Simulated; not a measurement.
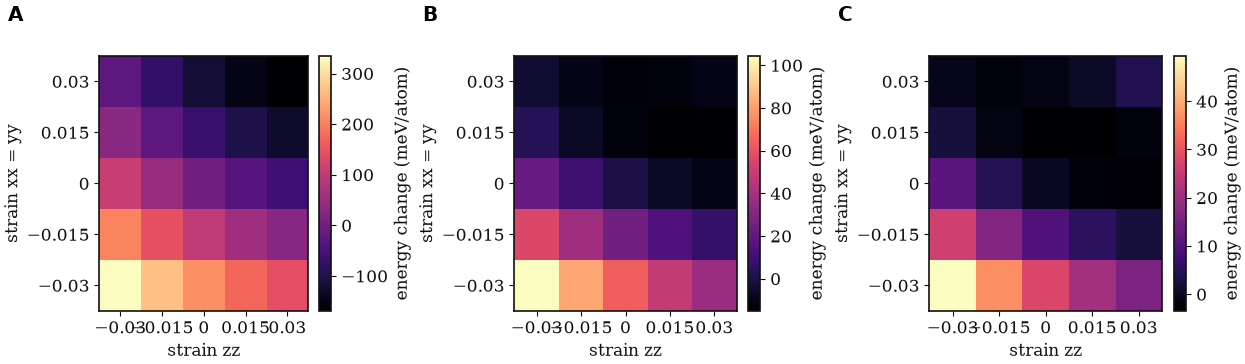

Each panel shows the map of the energy change over strain zz and strain xx = yy for one of these solids: AgCl, Fm-3m (No. 225), 21.3 Å³/atom; Sb, R-3m (No. 166), 30.0 Å³/atom; ZrB, Fm-3m (No. 225), 12.6 Å³/atom.

Method: biaxial strain in the xy plane and strain along z of a crystal, fractional coordinates fixed, by plane-wave density functional theory with PAW datasets, free energies less that of the undisturbed cell, pressure positive in compression. Level: PBE, no spin polarisation.

Match the panels to the solids.

Answer. A is ZrB (energy change from −169 meV/atom to 335 meV/atom); B is Sb (energy change from −15 meV/atom to 104 meV/atom); C is AgCl (energy change from −3.44 meV/atom to 49.38 meV/atom).

For AgCl, limits of the calculation: reference crystal is not relaxed.

For Sb, limits of the calculation: reference crystal is not relaxed.

For ZrB, limits of the calculation: reference crystal is not relaxed.

Run times: 73 of the runs behind this (PBE single point; inputs of 2 atoms) took 1.1 to 14 s of wall time each (median 7.6 s), on one thread of various Arm Neoverse processors. The hosts were shared with other jobs. The program was a development build.
